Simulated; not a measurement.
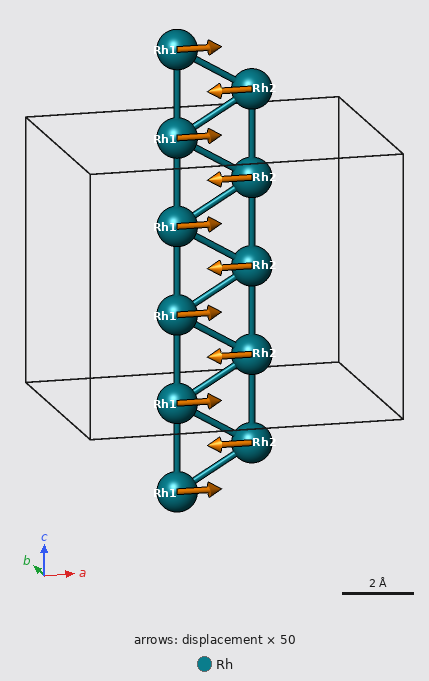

This is a relaxation of a wire of composition Rh. The starting structure is drawn; orange arrows show the displacements (the part carried along by the change of the cell is left out), magnified 50 times.

A ball-and-stick model of the 3 repeat of the cell, with the vacuum cut short, seen slightly off an axis.

Case: strip chain of atoms.

Computed with DFT PBE, scalar-relativistic, plane waves, PAW. Set-up: plane-wave cutoff 420 eV; k-point mesh 1 × 1 × 25; occupations gaussian; smearing width 0.05 eV; collinear spin; cell relaxed at fixed a, b, alpha, beta, gamma; force threshold 0.01 eV/Å; at most 45 steps.

> What happened in the run?

The energy falls by 35.9 meV per cell of the calculation in 4 accepted moves (5 points after the start). The largest force component goes from 0.7 to 0.00059 eV/Å. The SCF was repeated once at an unchanged geometry on a basis and grid sized afresh for the cell, which shifted the energy by 0.4 meV per cell of the calculation at most. The largest moves relative to the structure's centre, 0.027 Å, are those of Rh1 and Rh2. Along the periodic axis the drawn cell goes c 7.751 → 7.618 Å (−1.7 %). Among the contacts that change: Rh1–Rh2 2.546 → 2.489 Å, Rh1–Rh1 2.584 → 2.539 Å. Cost: 38 s on 2 threads of AMD EPYC 7R13 Processor (Zen 3), on a shared host, peak memory 0.63 GiB.

Limits of the set-up: the k-point mesh may be coarse for a cell with partly filled bands.
